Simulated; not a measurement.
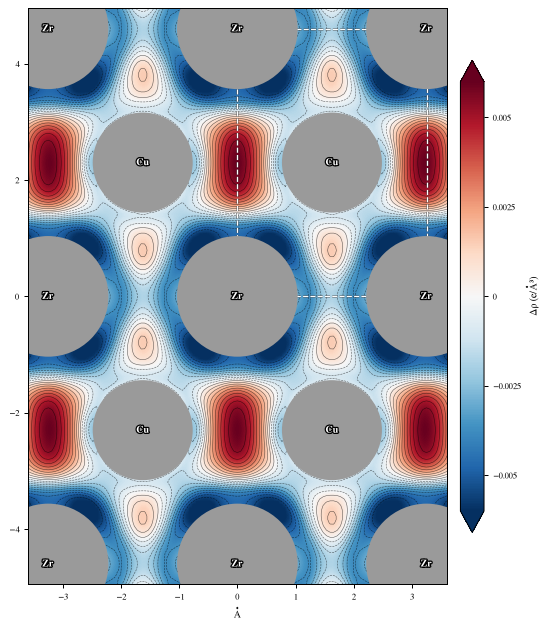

ZrCu: difference of two self-consistent densities at the same geometry, ρ(r2SCAN) − ρ(PBE), on the (11̄0) plane of the conventional cell. Grey discs cover the cores, where the PAW densities can't be compared. Cores are masked to 1.0 Å (Zr) and 0.9 Å (Cu).

Space group Pm-3m. The cell comes from a database of computed structures, not from a measurement.

Both runs: unnamed code, scalar-relativistic, plane waves and PAW, same cutoff, k-points and PAW files (made with PBE).

```xyz
2
Lattice="3.2527 0.0000 0.0000 0.0000 3.2527 0.0000 0.0000 0.0000 3.2527" Properties=species:S:1:pos:R:3 pbc="T T T"
Zr    1.6263    1.6263    1.6263
Cu    0.0000    0.0000    0.0000
```

### What differs between the two levels of theory?

Against PBE, and outside the masked cores, the largest gain, 0.006 e/Å³, lies 1.6 Å from a copper nucleus and 2.3 Å from a zirconium one, and the largest loss, 0.006 e/Å³, lies 1.2 Å from a zirconium nucleus and 1.7 Å from a copper one.
- Bader charges are Zr +1.09 and Cu −1.09 e with PBE and Zr +1.22 and Cu −1.22 e with r2SCAN. Among metals such charges hang on how the charge between the atoms is shared out.
- At this volume the pressure is 2 GPa with PBE and 0 GPa with r2SCAN.

Run times: 22 s (r2SCAN) and 17 s (base cell), on 1 thread of Arm Neoverse N1, on a shared host.
